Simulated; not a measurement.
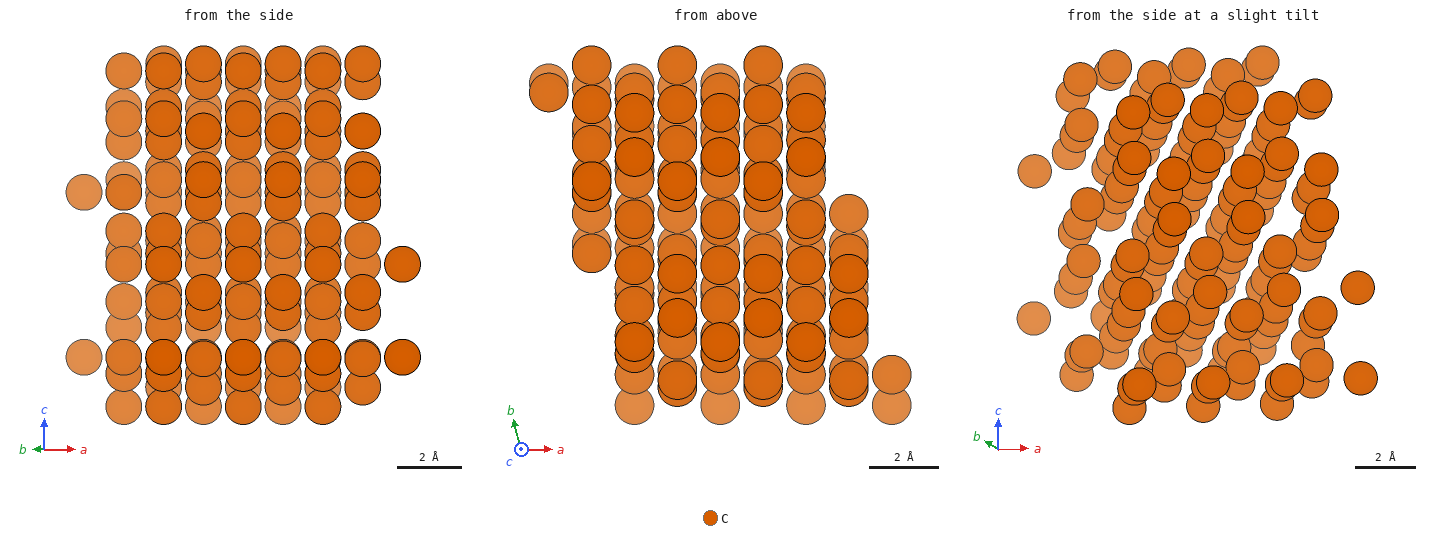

A spheres-only picture of a periodic slab, seen from the side, from above and from the side at a slight tilt. The surface normal points up in side views; the vacuum is left out. 3×2 cells are drawn in the plane, with atoms at the edges repeated.

The cell holds 24 C. The slab was cut from bulk C (P6_3/mmc).

How thick is it?

Answer. About 11 Å from the lowest to the highest atom.

Along which plane was the crystal cut?

Answer. (1 0 1).

Setup: unnamed code, DFT PBEsol, scalar-relativistic, plane waves, PAW; a plane-wave cutoff of 420 eV, k-points on an 11×6×1 grid, Gaussian smearing of 0.05 eV, no spin polarisation.

Estimate the work function for the two faces.

Answer. 5.30 eV at the top and 4.97 eV at the bottom.

Its origin is an entry, possibly a prediction, of the Crystallography Open Database, from which, or from its relaxed cell, a slab was cut. The atoms were relaxed in a fixed cell with DFT PBEsol, scalar-relativistic, plane waves, PAW.

The PBEsol relaxation behind this (24 atoms in its input) took 5.7 min of wall time on 2 threads of Intel Xeon 6975P-C (Granite Rapids), with a peak memory of 0.98 GiB. The host was shared, so the time is rough. The program was a development build.
